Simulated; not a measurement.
```xyz
4
Lattice="2.6242 -2.6242 0.0000 2.6242 2.6242 0.0000 0.0000 0.0000 5.4849" Properties=species:S:1:pos:R:3 pbc="T T T"
Zn    1.3121   -1.3121    1.3712
Zn    1.3121    1.3121    4.1136
S     2.6242    0.0000    2.7424
S     0.0000    0.0000    0.0000
```

Space group I-4m2; changed on purpose from its base cell (in-plane strain -0.02, out-of-plane length and atoms relaxed by PAW).

Method: DFT, PBEsol, PAW with the program's default frozen-core files, scalar-relativistic; relaxation of cell and atoms.

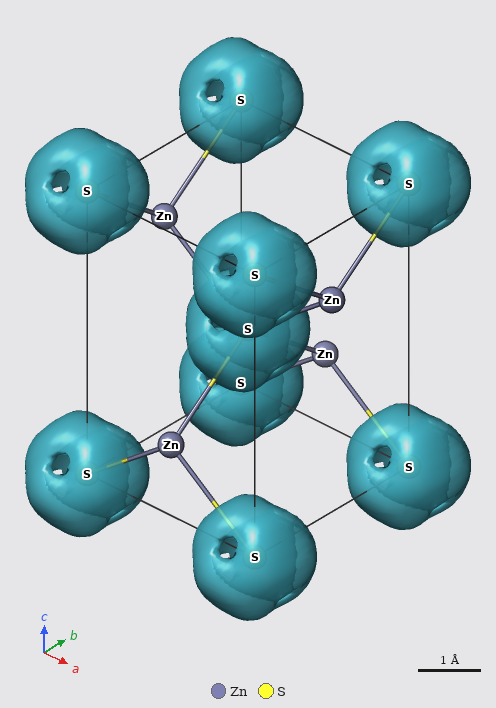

ZnS. Isosurface of the ELF at 0.8 (cyan), seen at an oblique angle. Core shells and regions of very low density are left out. Sticks mark near contacts.

In a PAW calculation such maps are meaningful between the atoms, not at the nuclei.

Q: Describe the localisation domains.

A: The surface consists of two regions wrapped around S (the valence shell of each), counted in one cell of 4 atoms. Any copies at cell faces, edges or corners count once. Along the contacts the grid gives the following. Zn–S (2.31 Å): the ELF peaks at about 0.90 in the valence shell of S, 0.8 Å from its nucleus, and is about 0.55 at the midpoint.

Q: Metal or insulator at this level of theory?

A: It is gapped, with a Kohn–Sham gap of 2.1 eV on the k-point mesh (the band edges may lie off the mesh, which would make the gap smaller).

Cost: the PBEsol relaxation behind this (2 atoms in its input) took 9.3 s of wall time on one thread of Arm Neoverse V2, with a peak memory of 0.33 GiB. Command: `dft run input.yaml --threads 1 --pin off --max-ram 3072MiB --backend cpu --events-out ev --progress --plain --runs-dir out`. The host was shared, so the time is rough. The program was a development build.
